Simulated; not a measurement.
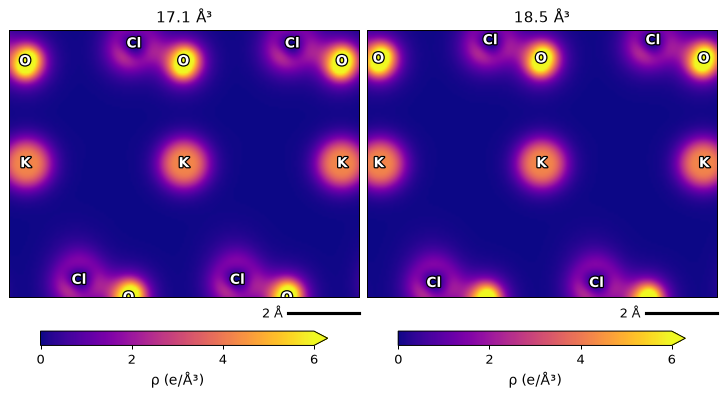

KClO₃. The valence electron density of cells scaled evenly to different volumes (given per atom above each panel), on the (11̄0) plane of each (indices in the axes of the cell below), at one length scale and on one colour scale.

A structure from a database of computed crystals, not necessarily the ambient phase.

Theory: Kohn-Sham DFT of a periodic cell, PBE, built-in PAW.

The largest cell:

```
CELL_PARAMETERS angstrom
2.95033 1.70337 3.07484
-2.95033 1.70337 3.07484
0.00000 -3.40675 3.07484
ATOMIC_POSITIONS crystal
K 0.98146 0.98146 0.98146
Cl 0.48914 0.48914 0.48914
O 0.41275 0.41275 0.82886
O 0.41275 0.82886 0.41275
O 0.82886 0.41275 0.41275
```

| volume (Å³/atom) | Cl–O contact in the plane (Å) | ρ at its midpoint (e/Å³) | pressure (GPa) | gap on the mesh (eV) | 
| --- | --- | --- | --- | --- |
| 17.12 | 1.489 | 2.352 | 3.5 | 5.29 | 
| 18.19 | 1.520 | ? | ? | ? | 
| 18.54 | 1.530 | 2.152 | −1.8 | 5.07 | 

**What values belong in the row with question marks?**

Over the known rows ln ρ falls by 2.17 per Å of Cl–O distance (the line through the two), which gives 2.199 e/Å³ at 1.520 Å; the calculation gives 2.200 e/Å³. For the pressure, a straight line in volume between the neighbouring rows gives −0.5 GPa; the calculation gives −0.7. For the gap on the mesh, a straight line in volume between the neighbouring rows gives 5.12 eV; the calculation gives 5.12.

Timing: 3 timed runs behind this (PBE single point; inputs of 5 atoms) took 4 to 5.5 s of wall time each, on 2 threads of Intel Xeon Platinum 8259CL (Skylake/Cascade Lake). Launch command: `dft run input.yaml --threads 2 --pin off --max-ram 5120MiB --backend cpu --events-out ev --progress --plain --runs-dir out`. The hosts were shared, so the times are rough. The program was a development build.
